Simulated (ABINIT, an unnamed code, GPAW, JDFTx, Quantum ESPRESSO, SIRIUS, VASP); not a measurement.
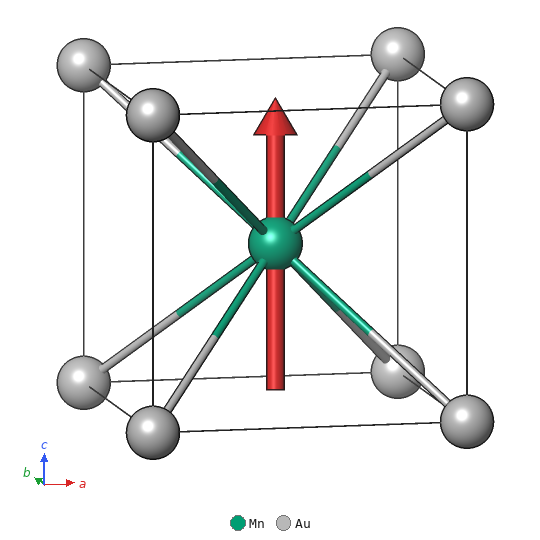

MnAu, caesium chloride (CsCl, B2) type, space group Pm-3m (No. 221), a = 3.208 Å, b = 3.208 Å, c = 3.208 Å, α = 90.00°, β = 90.00°, γ = 90.00°. The run's cell of 2 atoms, with the site moments from ABINIT (JTH PAW PBE v2.0) as arrows (above 0.25 μB; red up, blue down). The cell is a structure listed in the Materials Project. It needn't be the stable form of this composition.

One fixed geometry in seven programs or potential sets. Alike in all runs: functional PBE; k mesh 8 × 8 × 8 on the run's cell of 2 atoms; occupations fermi-dirac, width 0.05 eV; collinear spin, ferromagnetic start; no spin-orbit coupling. All runs are metallic.

```tsv
program	pressure (GPa)	net moment (μB per cell of 2)
ABINIT (JTH PAW PBE v2.0)	0.8	4.06
unnamed-code LAPW (all-electron)	0.6	4.06
VASP (PBE potentials, release 64 Au, Mn_pv)	?	?
SIRIUS (PseudoDojo 0.4.1 standard)	1.3	4.13
GPAW (PAW data 1.2.1)	1.1	4.02
JDFTx (PseudoDojo 0.5 standard)	1.3	4.13
Quantum ESPRESSO (SSSP 1.3 efficiency)	0.4	4.08
```

Estimate the row of VASP (PBE potentials, release 64 Au, Mn_pv).

A pressure of 0.5 GPa and a moment of 4.06 μB. The other rows span 0.4 to 1.3 GPa and 4.02 to 4.13 μB.

Plane-wave pressures hold the error of each finite cutoff. Each run keeps the magnetic state that it reached from a ferromagnetic start.

Caveat: a cell with one magnetic atom can't hold antiferromagnetic order, which such compounds often take.

Cost of the runs:

|  | ABINIT | unnamed code | VASP | SIRIUS | GPAW | JDFTx | Quantum ESPRESSO |
| --- | --- | --- | --- | --- | --- | --- | --- |
| wall time | – | 38 s | – | – | – | – | – |
| run on | 1 thread | 2 threads | 1 core | 1 thread | 1 thread | 1 thread | 2 cores (one MPI rank each) |
| processor | Arm Neoverse V1 | Intel Xeon at 2.5 GHz (Skylake/Cascade Lake) | Intel Xeon Platinum 8488C (Sapphire Rapids) | Arm Neoverse V2 | AMD EPYC 7R43 (Zen 3) | Arm Neoverse V1 | AMD EPYC 7R43 (Zen 3) |
| launch command | `abinit run.abi > log 2>&1` | `dft run input.yaml --threads 2 --pin off --max-ram 6144MiB --backend cpu --events-out ev --progress --plain --runs-dir out` | `mpirun -np 1 vasp_std > vasp.out` | several commands | `OMP_NUM_THREADS=1 python run.py` | `jdftx -c 1 -i MnAu.in -o MnAu.out` | several commands |

Each time is that of a single run on a host shared with other jobs, which can slow it. A time includes anything else that the run computed. The unnamed code was a development build. The version of Quantum ESPRESSO was 7.5.
